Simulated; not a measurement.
System: GaN.

Input

```
crystal:
  lattice:
    - [0.0, 3.6407198293, 2.772801963]
    - [1.6161276894, 0.0, 2.772801963]
    - [1.6161276894, 3.6407198293, 0.0]
  atoms:
    - { symbol: Ga, position: [0.0009005314, 0.0009005314, 0.9990994686] }
    - { symbol: "N", position: [0.6657994586, 0.6657994586, 0.3342005414] }
basis:
  ecutwfc: 420
kpoints:
  mp_grid: { grid: [10, 10, 10] }
hamiltonian:
  xc: pbe
scf:
  occupations: { method: gaussian, width: 0.02 }
output:
  forces: true
  stress: true
  eigenvalues: true
  write_density: true
  write_potential: true
  elf: true
  volumetric_format: npy
relax:
  adjacent_minimum: "off"
  f_tol: 0.01
  max_steps: 60
  cell: { stress_tol: 0.1 }
```

Launched as:

```sh
dft run input.yaml --threads 1 --pin off --max-ram 2560MiB --backend cpu --events-out ev --progress --plain --runs-dir out
```

Below, planes, directions and counts refer to the conventional cell (a = 3.24 Å, b = 7.14 Å, c = 5.54 Å, α = 90.00°, β = 90.00°, γ = 90.00°).

The fields are those of the relaxed geometry.

Space group Fmm2; a cell that goes back to a database of computed crystals (as listed there, or changed since), not necessarily the ambient phase.

The calculation used DFT PBE, scalar-relativistic, plane waves, PAW.

Predict the valence pseudo-density and electron localisation function between the atoms.

Ga–N (1.86 Å): ρ at the midpoint is about 0.88 e/Å³; the ELF peaks at about 0.85 in the valence shell of N, 0.7 Å from its nucleus, and is about 0.50 at the midpoint.

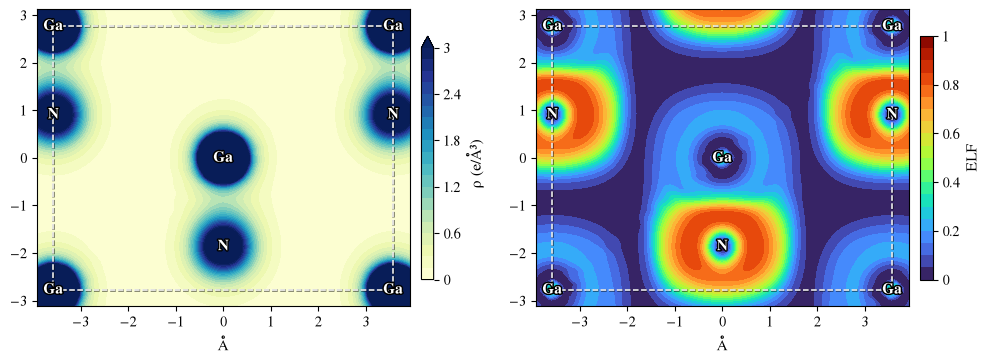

Computed valence pseudo-density and electron localisation function on the (100) plane of the conventional cell, in this order. 

The density is the valence pseudo-density of a PAW calculation; it isn't the true density close to the nuclei.

Time and hardware: the PBE cell relaxation behind this (2 atoms in its input) took 21 s of wall time on one thread of Intel Xeon 6975P-C (Granite Rapids), with a peak memory of 0.43 GiB. The host was shared with other jobs. The program was a development build.
